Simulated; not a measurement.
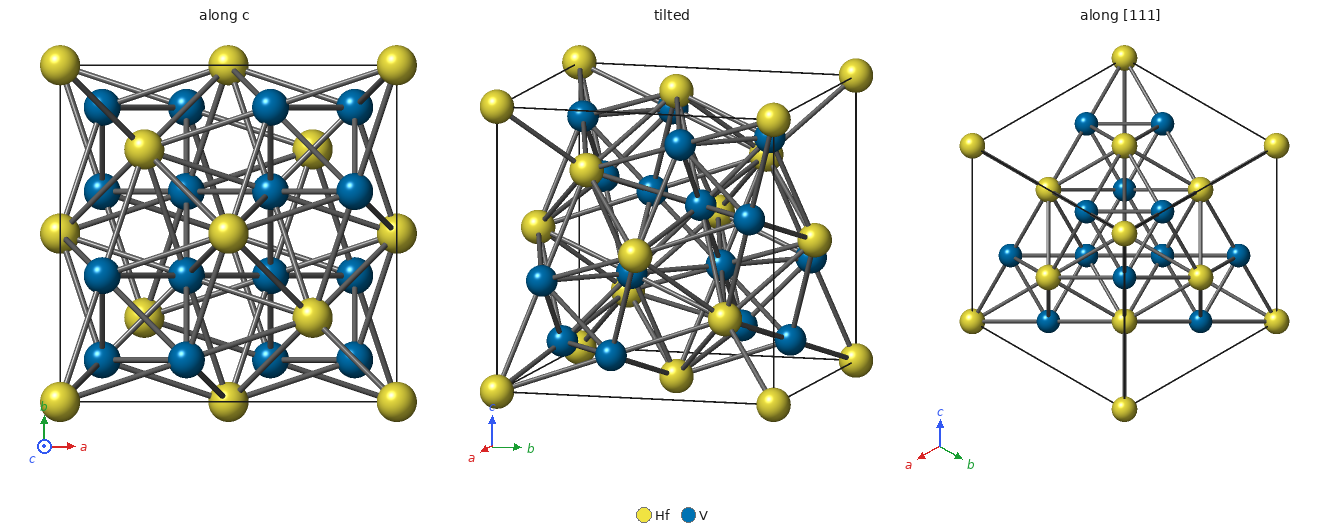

We look at a ball-and-stick model of the crystal along the c axis, slightly off an axis and along [111]. One conventional unit cell is framed, with atoms on its boundary repeated.

### Work out the formula from the picture.

HfV2. The cell holds 8 Hf, 16 V, counting shared atoms by their share.

### Which of the Bravais lattices applies?

Face-centred cubic.

### Space group?

Fd-3m (No. 227), with Hf on 8a and V on 16d.

### Describe the bonded network.

The bonds build a three-dimensional framework.

It goes back to a structure as deposited in the Crystallography Open Database. Earlier steps of the study may have refined or changed the cell and positions. It was run through an electronic-structure code as a DFT input.

At this level of theory the cell isn't at rest (stretched, at -14 GPa), so its distances can differ from those at equilibrium, the more so the softer the solid.

Cost: the run behind this (6 atoms in its input) needed 16 s on 2 threads of Arm Neoverse V2, with a peak memory of 0.5 GiB. The host was shared, so the time is rough. The program was a development build.
